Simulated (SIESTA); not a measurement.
# A series of single points on MoTe2

System: MoTe2 (6 atoms in the cell).
Method: Kohn-Sham DFT of a periodic cell, PBE, PseudoDojo 0.4 standard NC, numerical atomic orbitals, no spin polarisation (SIESTA 5.4.2).

The 7 runs differ only in the geometry, by an even scaling of the cell at fixed fractional positions. The structure derives from an entry of the Crystallography Open Database.

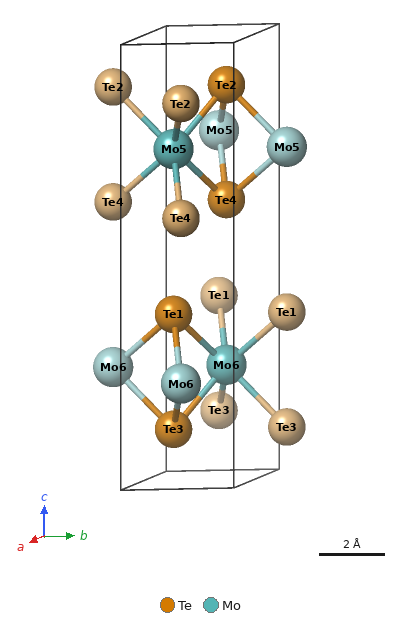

Figure 1. The structure of run 4 (ball-and-stick view of the cell of the calculation, seen slightly off an axis; neighbours outside the cell are drawn fainter; atoms are numbered from 1 in the order of the input).

### Input of run 4
```
SystemName                      Te2Mo
SystemLabel                     Te2Mo
NumberOfSpecies                 2
NumberOfAtoms                   6
%block ChemicalSpeciesLabel
  1  52 Te
  2  42 Mo
%endblock ChemicalSpeciesLabel

LatticeConstant                 1.0 Ang
%block LatticeVectors
     3.5182000000     0.0000000000     0.0000000000
    -1.7591000000     3.0468505756     0.0000000000
     0.0000000000     0.0000000000    13.9736000000
%endblock LatticeVectors
AtomicCoordinatesFormat         Fractional
%block AtomicCoordinatesAndAtomicSpecies
     0.6666666667     0.3333333333     0.3790000000  1  Te
     0.3333333333     0.6666666667     0.8790000000  1  Te
     0.6666666667     0.3333333333     0.1210000000  1  Te
     0.3333333333     0.6666666667     0.6210000000  1  Te
     0.6666666667     0.3333333333     0.7500000000  2  Mo
     0.3333333333     0.6666666667     0.2500000000  2  Mo
%endblock AtomicCoordinatesAndAtomicSpecies

%block kgrid.MonkhorstPack
    9   0   0  0.0
    0   9   0  0.0
    0   0   2  0.0
%endblock kgrid.MonkhorstPack
XC.Functional                   GGA
XC.Authors                      PBE
PAO.BasisSize                   TZP
PAO.EnergyShift                 0.005 Ry
Mesh.Cutoff                     800 Ry
OccupationFunction              FD
ElectronicTemperature           0.05 eV
MaxSCFIterations                120
SCF.MustConverge                false
SCF.Mixer.Method                Pulay
SCF.Mixer.Weight                0.25
SCF.Mixer.History               8
SCF.DM.Tolerance                5.0e-05
SCF.H.Tolerance                 1.0e-03 eV
WriteForces                     true
Charge.Mulliken                 end
```

Command:
```bash
siesta Te2Mo.fdf > Te2Mo.out 2>&1
```

Run 3 differs from it as follows:
```diff
-     3.5182000000     0.0000000000     0.0000000000
-    -1.7591000000     3.0468505756     0.0000000000
-     0.0000000000     0.0000000000    13.9736000000
+     3.4945872080     0.0000000000     0.0000000000
+    -1.7472936040     3.0264012979     0.0000000000
+     0.0000000000     0.0000000000    13.8798146239
```

### Results, with one run withheld

| run | volume per atom (Å³) | free energy per atom, from the lowest run given (meV) | pressure (GPa) | gap on the mesh (eV) |
| --- | --- | --- | --- | --- |
| 1 | 23.467 | 98.83 | 13.28 | 0.76 |
| 2 | 23.966 | 62.49 | 10.05 | 0.77 |
| 3 | 24.466 | ? | ? | ? |
| 4 | 24.965 | 16.86 | 4.96 | 0.79 |
| 5 | 25.464 | 4.97 | 2.69 | 0.80 |
| 6 | 25.963 | 0.00 | 0.60 | 0.81 |
| 7 | 26.463 | 0.91 | −1.13 | 0.81 |

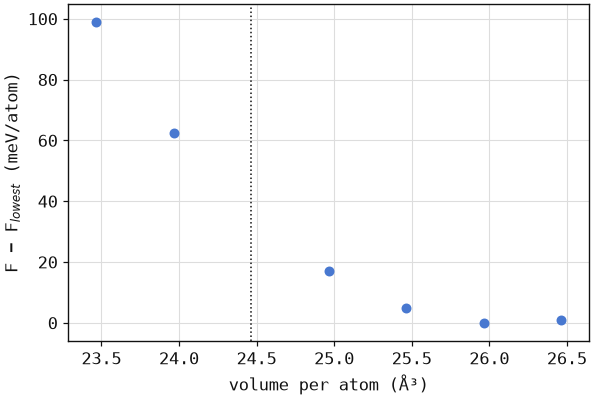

Figure 2. Free energy per atom of the runs given; the dotted line marks run 3.

What should run 3 give?

A cubic polynomial in V^(−2/3) (the Birch–Murnaghan form), fitted to the 6 runs given, misses them by at most 0.20 meV per atom. With x = V^(−2/3) − 0.11693 Å⁻², it reads F = 15.332 + 9278.8 x + 1.3926e+06 x² + 4.5797e+06 x³ (meV per atom). At run 3 it gives 35.53 meV per atom, and the run itself gives 35.79. The slope of the fit gives a pressure −dF/dV of 7.32 GPa there, and the run prints 7.23 GPa. The two needn't agree exactly: the fit is approximate, and the printed stress carries an error of its own. The fit has its minimum at 26.138 Å³ per atom, where V d²F/dV² gives 94.6 GPa. Cell shape and fractional positions are held, so this is the stiffness under even scaling; the relaxed bulk modulus wasn't computed and can be far lower in a crystal of layers, chains or molecules like this one. The gap on the mesh goes, without turning, from 0.76 eV in run 1 to 0.81 eV in run 7; run 3 has 0.78 eV. These are gaps of this functional on this mesh, which can miss the band edges; they aren't the measured gap.

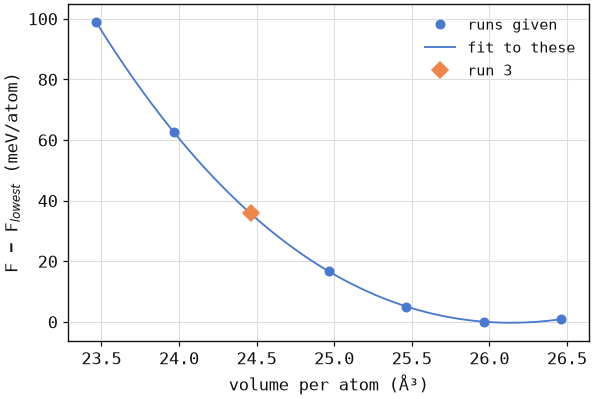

Figure 3. The fit and the withheld run.

### Some lines of the output (run 3)
```
[...]
outcell: Cell volume (Ang**3)        :    146.7932
stepf: Fermi-Dirac step function
siesta: Etot    =    -15223.729304
siesta: FreeEng =    -15223.729355
        iscf     Eharris(eV)        E_KS(eV)     FreeEng(eV)     dDmax    Ef(eV) dHmax(eV)
siesta: E_KS(eV) =           -15235.7893
siesta: E_KS - E_eggbox =    -15235.7893
siesta: Etot    =    -15235.789274
siesta: FreeEng =    -15235.789302
siesta:         Fermi =      -3.867113
siesta: Cell volume =        146.793242 Ang**3
    Orbital volume contribution        =           7.361244 eV
```

Notes: With a small basis of atomic orbitals these values can differ much from converged plane-wave results.

Cost: 7 timed runs behind this (PBE single point; inputs of 6 atoms) took 2.3 to 2.9 min of wall time each (median 2.5 min), on one thread of Arm Neoverse V1. Launch command of the longest: `siesta < Te2Mo.fdf > Te2Mo.out 2>&1`. The hosts were shared, so the times are rough.
